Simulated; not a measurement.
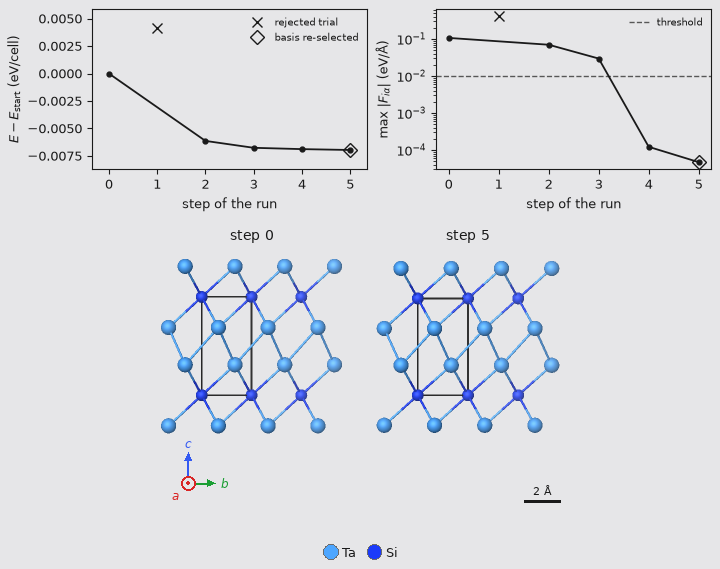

First and last geometry of a relaxation of solid Ta2Si (a generated structure, set up in P-3m1), with the history of the run. A ball-and-stick model of the cell of the calculation, repeated 1 × 2 × 1 with one cell outlined, seen along the a axis.

Case: C → Si on all its sites, cell and atoms relaxed.

Method: DFT PBEsol, scalar-relativistic, plane waves, PAW. (plane-wave cutoff 420 eV; k-point mesh 12 × 12 × 8; occupations gaussian; smearing width 0.1 eV; no spin polarisation; cell and atoms relaxed; force threshold 0.01 eV/Å; at most 60 steps)

### Did the run converge, and what did it change?

It converged. After 3 accepted moves (5 points after the start) the energy has fallen by 7.0 meV per cell of the calculation. Largest force component: 0.11 eV/Å at the start, under 0.0001 eV/Å at the end. The pressure goes from −0.02 to 0.00 GPa. The line search rejected the trial step at point 1 of the run, counted from 0. At 1 point the geometry stayed and the basis and grid were re-selected for the new cell (energy shift of 0.1 meV per cell of the calculation at most each time). The atoms keep their places relative to the cell (all moves are under 0.005 Å). The drawn cell changes as follows: a = b 3.260 → 3.290 Å (+0.9 %), c 5.579 → 5.492 Å (−1.6 %); the volume changes by +0.2 %. Near-neighbour distances that change, for instance: Ta–Ta 3.260 → 3.290 Å, Ta–Ta 2.831 → 2.823 Å, Si–Ta 2.558 → 2.550 Å. The space group stays P-3m1 (No. 164).

Run time: a run of the PBEsol cell relaxation behind this (3 atoms in its input) took 10 s on 2 threads of Intel Xeon 6975P-C (Granite Rapids), with a peak memory of 0.46 GiB. Launch command: `dft run input.yaml --threads 2 --pin off --max-ram 5120MiB --backend cpu --events-out ev --progress --plain --runs-dir out`. The host was shared, so the time is rough. The program was a development build.
